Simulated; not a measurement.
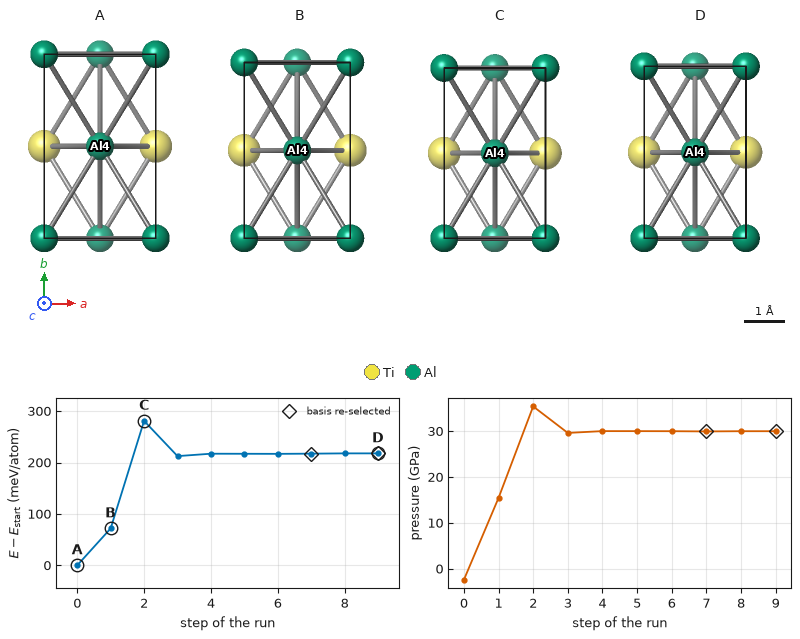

Frames of a relaxation of crystalline TiAl₃ (set up in Pmm2), marked on the history of the run. The picture is a ball-and-stick view of the cell of the calculation, seen along the c axis.

The run lets cell and atoms move.

Method: Kohn-Sham DFT of a periodic cell, PBEsol, built-in PAW.

The input:
```yaml
crystal:
  lattice:
    - [2.839677, 0.0, 0.0]
    - [0.0, 4.681264, 0.0]
    - [0.0, 0.0, 4.900742]
  atoms:
    - { symbol: Ti, position: [0.0, 0.5, 0.165916] }
    - { symbol: Al, position: [0.0, 0.0, 0.8359] }
    - { symbol: Al, position: [0.5, 0.0, 0.330912] }
    - { symbol: Al, position: [0.5, 0.5, 0.667271] }
hamiltonian:
  xc: pbesol
  pseudopotentials: { kind: paw }
kpoints:
  mp_grid: { grid: [9, 6, 6] }
scf:
  occupations: { method: fermi_dirac, width: 0.05 }
output:
  forces: true
  stress: true
  eigenvalues: true
relax:
  f_tol: 0.01
  max_steps: 40
  cell: { stress_tol: 0.05, p_target: 30.0 }
```

Command:
```bash
dft run input.yaml --threads 2 --pin off --max-ram 5632MiB --backend cpu --events-out ev --progress --plain --runs-dir out
```

Question: Describe the path.

Answer: The largest move relative to the cell is that of an Al atom, 0.028 Å along −c. Largest moves by element: Al 0.028 Å, Ti 0.017 Å. The volume changes by −19.7 %, with a 2.840 → 2.589 Å (−8.8 %), b 4.681 → 4.375 Å (−6.5 %), c 4.901 → 4.619 Å (−5.7 %). Some distances before and after: Al–Al 2.840 → 2.589 Å, Ti–Ti 2.840 → 2.589 Å, Al–Al 2.863 → 2.653 Å, Al–Ti 2.845 → 2.646 Å. The space group stays Pmm2 (No. 25). The energy rises by 218 meV per atom in 7 accepted moves (9 points after the start). With the target pressure of 30 GPa, the enthalpy E + pV changes by −382 meV per atom. The largest force component goes from 0.049 to 0.00012 eV/Å. Pressure: −2.41 GPa at the start and 30.00 GPa at the end. At 2 points the geometry stayed and the basis and grid were re-selected for the new cell (energy shift of 0.4 meV per atom at most each time). Energy changes below include the shifts from bases selected anew. From step 0 to 1: volume −13.1 %, energy +71.8 meV per atom. From step 1 to 2: an Al atom moves most (0.02 Å), volume −9.7 %, energy +209 meV per atom. From step 2 to 9: volume +2.4 %, energy −63.2 meV per atom.

| step | E − E(0), meV/atom | largest force component, eV/Å | pressure, GPa | volume, Å³/atom | note |
| --- | --- | --- | --- | --- | --- |
| 0 | 0.00 | 0.0490 | -2.41 | 16.287 |  |
| 1 | 71.79 | 0.0908 | 15.44 | 14.149 |  |
| 2 | 280.98 | 0.0625 | 35.40 | 12.770 |  |
| 3 | 212.44 | 0.0272 | 29.62 | 13.109 |  |
| 4 | 217.11 | 0.0203 | 30.02 | 13.083 |  |
| 5 | 216.98 | 0.0089 | 30.01 | 13.084 |  |
| 6 | 216.83 | 0.0002 | 30.00 | 13.084 |  |
| 7 | 217.20 | 0.0002 | 29.95 | 13.084 | same geometry, new basis |
| 8 | 217.76 | 0.0001 | 30.00 | 13.081 |  |
| 9 | 217.76 | 0.0001 | 30.00 | 13.081 | same geometry, new basis |

Time and hardware: the PBEsol cell relaxation behind this (4 atoms in its input) needed 26 s (wall time) on 2 threads of Intel Xeon Platinum 8375C (Ice Lake), with a peak memory of 0.49 GiB. The host was shared, and the program was a development build.
